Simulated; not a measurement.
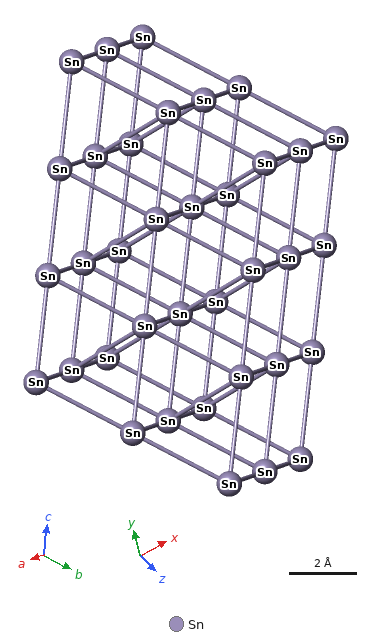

Solid Sn (Im-3m): the cell is strained equally along x and y, with the atoms kept at their fractional coordinates. x, y and z are the Cartesian axes of the input. The picture shows the reference cell. A ball-and-stick model of the cell of the calculation, repeated 2 × 2 × 3 with one cell outlined, seen slightly off an axis.

Level of theory: DFT r2SCAN, scalar-relativistic, plane waves, PAW. (plane-wave cutoff 500 eV; k-point mesh 18 × 18 × 18; occupations gaussian; smearing width 0.15 eV; no spin polarisation). Energies (free energies at the smearing named) are counted from the cell as listed in its source, which wasn't relaxed.

Input
```yaml
crystal:
  lattice:
    - [-1.8946518192, 1.8946518192, 1.8946518192]
    - [1.8946518192, -1.8946518192, 1.8946518192]
    - [1.8946518192, 1.8946518192, -1.8946518192]
  atoms:
    - { symbol: Sn, position: [0.0, 0.0, 0.0] }
basis:
  ecutwfc: 500
kpoints:
  mp_grid: { grid: [18, 18, 18] }
hamiltonian:
  xc: r2scan
scf:
  occupations: { method: gaussian, width: 0.15 }
output:
  forces: true
  stress: true
  eigenvalues: true
  write_density: true
  write_potential: true
  elf: true
  volumetric_format: npy
```

Run as
```bash
dft run input.yaml --threads 1 --pin off --max-ram 2560MiB --backend cpu --events-out ev --progress --plain --runs-dir out
```

> What energies does the calculation give (the strain: −0.1500, −0.1125, −0.0750, −0.0375, 0.0000, 0.0375, 0.0750, 0.1125, 0.1312, 0.1500)?

```
 strain  energy change (meV/atom)
−0.1500                       608
−0.1125                       291
−0.0750                       105
−0.0375                        20
 0.0000                         0
 0.0375                        24
 0.0750                        81
 0.1125                       162
 0.1312                       209
 0.1500                       260
```

Of the computed points the lowest is at the strain 0.00, 0 meV/atom. The end points stand at 608 meV/atom (−0.15) and 260 meV/atom (0.15). The distortion takes the space group from Im-3m to I4/mmm. At the strain −0.15 the cell of the drawing goes a 3.282 → 2.963 Å, b 3.282 → 2.963 Å, c 3.282 → 2.963 Å, α 109.5° → 114.1°, β 109.5° → 114.1°, γ 109.5° → 100.5°.

Timing: 10 of the runs behind this (r2SCAN single point) took 12 to 55 s of wall time each (median 31 s), on one thread of AMD EPYC (Zen 3) or Intel Xeon at 2.5 GHz (Skylake/Cascade Lake). The hosts were shared, and the program was a development build.
